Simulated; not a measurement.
System: AlGaAs₂, space group R3m (No. 160).

Input file:
```
crystal:
  lattice:
    - [2.0040664929, 1.1570483291, 6.5441842523]
    - [-2.0040664929, 1.1570483291, 6.5441842523]
    - [0.0, -2.3140966583, 6.5441842523]
  atoms:
    - { symbol: Al, position: [0.9997565748, 0.9997565748, 0.9997565748] }
    - { symbol: Ga, position: [0.5001513576, 0.5001513576, 0.5001513576] }
    - { symbol: As, position: [0.1249868052, 0.1249868052, 0.1249868052] }
    - { symbol: As, position: [0.6251062625, 0.6251062625, 0.6251062625] }
basis:
  ecutwfc: 420
kpoints:
  mp_grid: { grid: [12, 12, 12] }
hamiltonian:
  xc: pbesol
scf:
  occupations: { method: fixed }
output:
  forces: true
  stress: true
  eigenvalues: true
  polarization: {}
elastic:
  mode: clamped_ion
  stencil: two_point
```

Run as:
```bash
dft run input.yaml --threads 2 --pin off --max-ram 6144MiB --backend cpu --events-out ev --progress --plain --runs-dir out
```

Calculation: proper piezoelectric stress tensor of an insulator from Berry phases at small strains, Voigt columns xx yy zz yz xz xy, Cartesian axes of the cell vectors; plane waves with PAW datasets, Γ-centred k mesh. Level: PBEsol, no spin polarisation.

wave cutoff 420 eV; k mesh 12×12×12; occupations fixed; pressure 0 GPa; ions clamped; strain amplitude 0.002.

Predict the piezoelectric tensor e in Voigt notation.

The largest component is e33 = −0.873 C/m². Eight components exceed 1 % of the largest: e15 = 0.451, e16 = −0.621, e21 = −0.621, e22 = 0.621, e24 = 0.451, e31 = 0.436, e32 = 0.436, e33 = −0.873 C/m².

```tsv
	xx	yy	zz	yz	xz	xy
x	0.000	0.000	0.000	0.000	0.451	-0.621
y	-0.621	0.621	0.000	0.451	0.000	0.000
z	0.436	0.436	-0.873	0.000	0.000	0.000
```

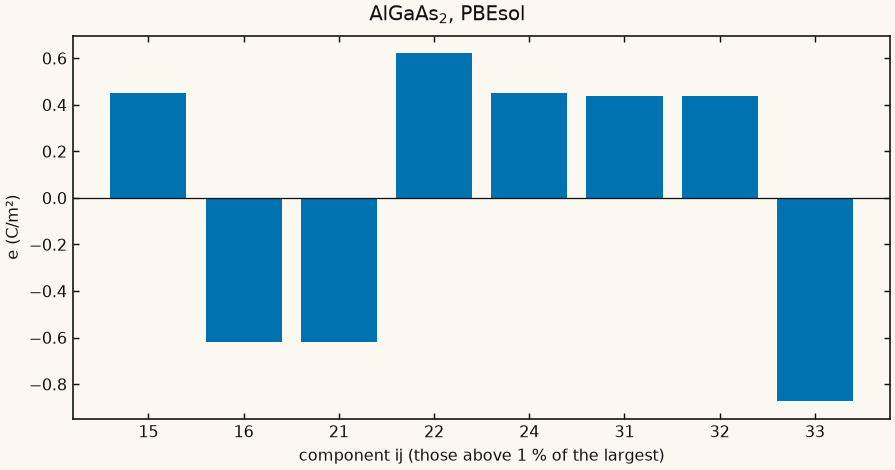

Run time: the PBEsol elastic-constant run behind this (4 atoms in its input) took 17 min (wall time) on 2 threads of Intel Xeon Platinum 8259CL (Skylake/Cascade Lake), with a peak memory of 2 GiB. The host was shared, so the time is rough. The program was a development build.
